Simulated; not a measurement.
A series of calculations on ZrGeSe

### Relaxation

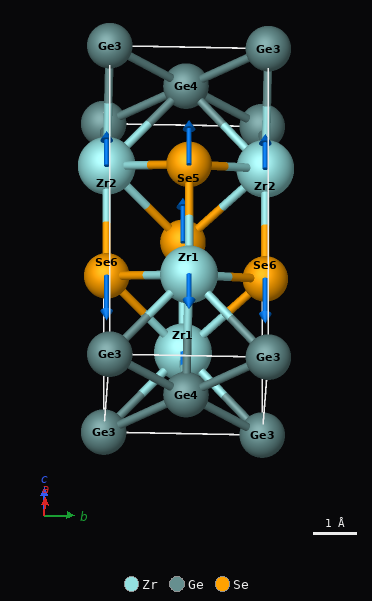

A relaxation of solid ZrGeSe (set up in P4/nmm). The starting structure is drawn; blue arrows show the displacements (the part carried along by the change of the cell is left out), 50 times their true length.

A ball-and-stick model of the cell of the calculation, seen from a free direction.

These are results of DFT r2SCAN, scalar-relativistic, plane waves, PAW, not measurements.

Input file:
```yaml
crystal:
  lattice:
    - [3.706, 0.0, 0.0]
    - [0.0, 3.706, 0.0]
    - [0.0, 0.0, 8.271]
  atoms:
    - { symbol: Zr, position: [0.0, 0.5, 0.263] }
    - { symbol: Zr, position: [0.5, 0.0, 0.737] }
    - { symbol: Ge, position: [0.0, 0.0, 0.0] }
    - { symbol: Ge, position: [0.5, 0.5, 0.0] }
    - { symbol: Se, position: [0.0, 0.5, 0.62] }
    - { symbol: Se, position: [0.5, 0.0, 0.38] }
basis:
  ecutwfc: 500
kpoints:
  mp_grid: { grid: [10, 10, 4] }
hamiltonian:
  xc: r2scan
scf:
  occupations: { method: gaussian, width: 0.1 }
output:
  forces: true
  stress: true
  eigenvalues: true
  write_density: true
  write_potential: true
  elf: true
  volumetric_format: npy
relax:
  adjacent_minimum: "off"
  f_tol: 0.005
  max_steps: 80
  cell: { stress_tol: 0.05 }
```

Command:
```bash
dft run input.yaml --threads 1 --pin off --max-ram 2560MiB --backend cpu --events-out ev --progress --plain --runs-dir out
```

Q: Describe the change and its energy.

A: The energy falls by 17.9 meV per cell of the calculation in 3 accepted moves (5 points after the start). Largest force component: 0.12 eV/Å at the start, 0.0023 eV/Å at the end. The pressure goes from 2.02 to −0.02 GPa. The line search rejected the trial step at point 1 of the run, counted from 0. The SCF was repeated once at an unchanged geometry on a basis and grid sized afresh for the cell, which shifted the energy by 0.8 meV per cell of the calculation at most. The largest moves relative to the cell, 0.024 Å, are those of Se5 and Se6. Se6 goes along −c. By element the largest moves are Se 0.024 Å, Zr 0.019 Å. Ge stays in place. The volume changes by +1.9 %, with a = b 3.706 → 3.719 Å (+0.3 %), c 8.271 → 8.375 Å (+1.3 %). Near-neighbour distances that change, for instance: Zr1–Se5 2.953 → 3.032 Å, Zr1–Ge3 2.858 → 2.868 Å, Zr1–Se6 2.794 → 2.804 Å, Ge3–Ge4 2.621 → 2.629 Å. The space group stays P4/nmm (No. 129).

### Relaxation

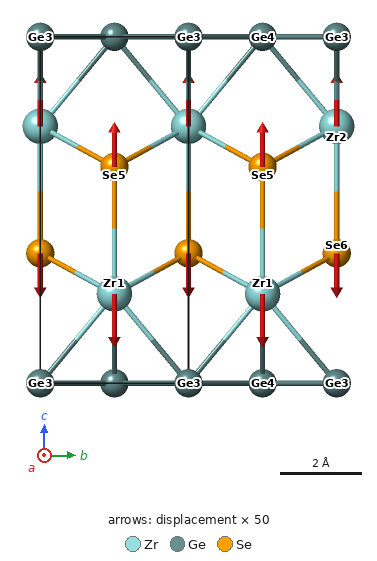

A relaxation of crystalline ZrGeSe (set up in P4/nmm). The starting structure is drawn; red arrows show the displacements, 50 times their true length.

The picture is a ball-and-stick view of the cell of the calculation, repeated 1 × 2 × 1 with one cell outlined, seen along the a axis.

Case: uniaxial strain along c of +3.0 %; a, b and atoms relaxed.

These are results of DFT r2SCAN, scalar-relativistic, plane waves, PAW, not measurements.

Input
```yaml
crystal:
  lattice:
    - [3.6906661478, 0.0, 0.0]
    - [0.0, 3.6906661478, 0.0]
    - [0.0, 0.0, 8.6262443179]
  atoms:
    - { symbol: Zr, position: [0.0, 0.5, 0.2581016927] }
    - { symbol: Zr, position: [0.5, 0.0, 0.7418983073] }
    - { symbol: Ge, position: [0.0, 0.0, 0.0] }
    - { symbol: Ge, position: [0.5, 0.5, 0.0] }
    - { symbol: Se, position: [0.0, 0.5, 0.6247456813] }
    - { symbol: Se, position: [0.5, 0.0, 0.3752543187] }
basis:
  ecutwfc: 500
kpoints:
  mp_grid: { grid: [10, 10, 4] }
hamiltonian:
  xc: r2scan
scf:
  occupations: { method: gaussian, width: 0.1 }
output:
  forces: true
  stress: true
  eigenvalues: true
relax:
  adjacent_minimum: "off"
  f_tol: 0.008
  max_steps: 40
  cell: { stress_tol: 0.015, fix: [c, angles] }
```

Run as
```bash
dft run input.yaml --threads 1 --pin off --max-ram 2560MiB --backend cpu --events-out ev --progress --plain --runs-dir out
```

Q: Describe the change and its energy.

A: After 3 accepted moves (5 points after the start) the energy has fallen by 1.3 meV per atom. Largest force component: 0.24 eV/Å at the start, 0.00069 eV/Å at the end. The pressure goes from −1.17 to −0.61 GPa. The line search rejected the trial step at point 1 of the run, counted from 0. The SCF was repeated once at an unchanged geometry on a basis and grid sized afresh for the cell, which shifted the energy by less than 0.05 meV per atom at most. The largest moves relative to the cell, 0.027 Å, are those of Zr1 and Zr2. Zr2 goes along +c. By element the largest moves are Zr 0.027 Å, Se 0.022 Å. Ge stays in place. Cell: a = b 3.691 → 3.688 Å (−0.1 %), c unchanged at 8.626 Å. Volume −0.1 %. Among the contacts that change: Zr1–Se5 3.163 → 3.212 Å, Zr1–Ge3 2.892 → 2.870 Å. The space group stays P4/nmm (No. 129).

### A change

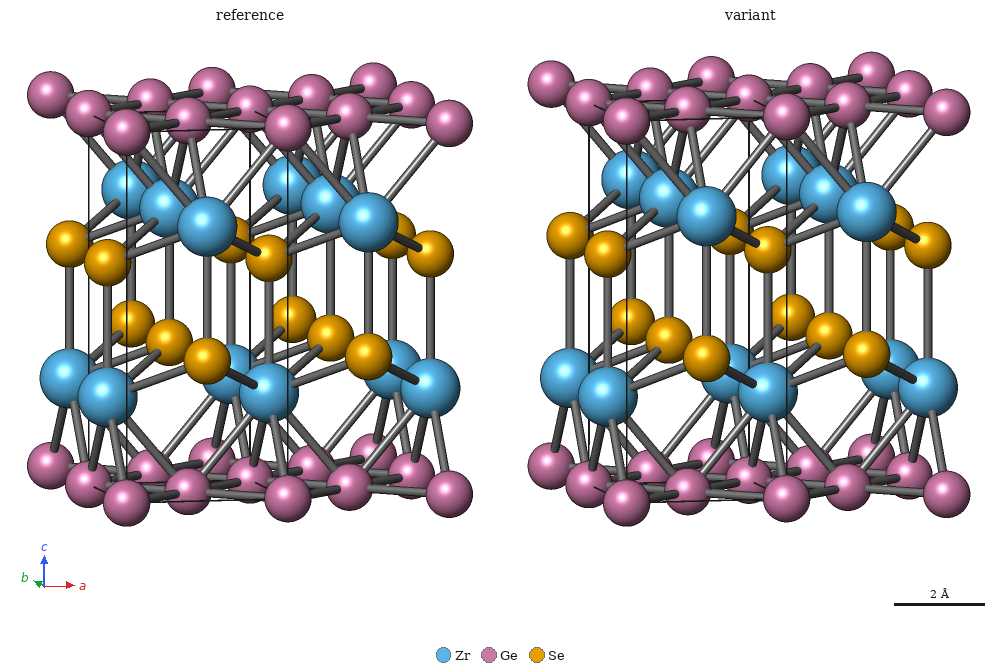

Left: a crystal of ZrGeSe (set up in P4/nmm). Right: the same structure after one change, at the same scale. The picture is a ball-and-stick view of the cell of the calculation, repeated 2 × 2 × 1 with one cell outlined, seen slightly off an axis.

These are results of DFT r2SCAN, scalar-relativistic, plane waves, PAW, not measurements. Set-up: plane-wave cutoff 500 eV; k-point mesh 10 × 10 × 4; occupations gaussian; smearing width 0.1 eV; no spin polarisation.

### What was changed?

Uniaxial strain along c, +3.0 %, is applied. The a and b axes and the atoms are relaxed.

### What does the change do?

The energy rises by 3.6 meV per atom. The pressure goes from 0.0 to −0.6 GPa. The principal stresses (compression positive) are −1.8 GPa along c and none across it. Cell: a = b 3.719 → 3.688 Å (−0.8 %), c 8.375 → 8.626 Å (+3.0 %). Volume +1.3 %. The largest moves relative to the cell, 0.050 Å, are those of Zr atoms. By element the largest moves are Zr 0.050 Å, Se 0.039 Å. Ge stays in place. Some distances before and after: Se–Zr 3.032 → 3.212 Å, Ge–Ge 2.629 → 2.608 Å, Se–Zr 2.804 → 2.799 Å. The space group stays P4/nmm (No. 129).

### Series

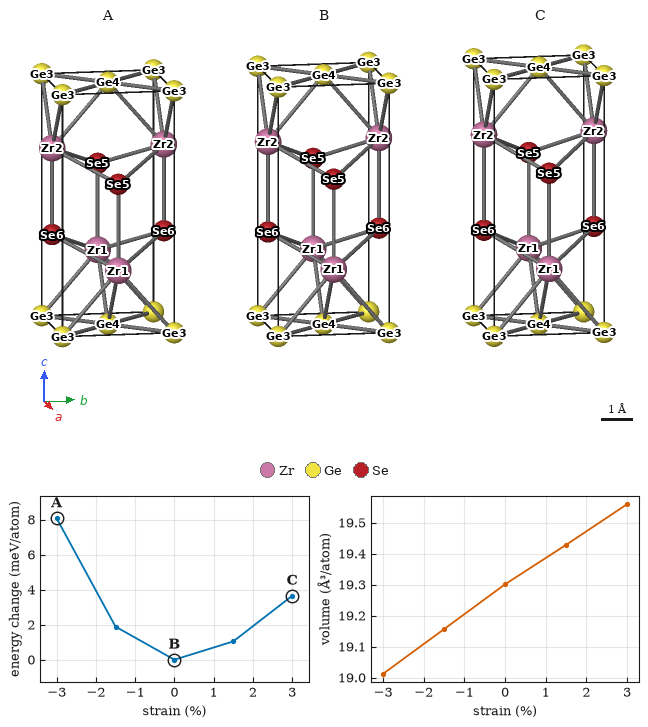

Members of a series of calculations on crystalline ZrGeSe (set up in P4/nmm), marked on the first curve. A ball-and-stick model of the cell of the calculation, seen slightly off an axis.

Computed with DFT r2SCAN, scalar-relativistic, plane waves, PAW. Set-up: plane-wave cutoff 500 eV; k-point mesh 10 × 10 × 4; occupations gaussian; smearing width 0.1 eV; no spin polarisation.

Which kind of strain is it, and how does the structure respond?

Uniaxial strain along c; a, b and atoms relaxed. A (strain −3.0 %): energy change 8.1 meV/atom, volume 19.01 Å³ per atom. B (strain 0.0 %): energy change 0.0 meV/atom, volume 19.30 Å³ per atom. C (strain 3.0 %): energy change 3.6 meV/atom, volume 19.56 Å³ per atom. The rest compares A with C. The volume changes by +2.9 %, with a = b 3.747 → 3.688 Å (−1.6 %), c 8.124 → 8.626 Å (+6.2 %). Near-neighbour distances before and after: Se–Zr 2.900 → 3.212 Å, Ge–Ge 2.650 → 2.608 Å, Ge–Zr 2.851 → 2.870 Å.

Wall-clock times with 6 atoms in the input, where recorded: r2SCAN single point, 1.7 min; r2SCAN cell relaxation (5 runs), 3.4 to 11 min each. They ran on one thread of Arm Neoverse N1 or Arm Neoverse V2. This isn't a like-for-like benchmark. The hosts were shared, so the times are rough. The program was a development build.
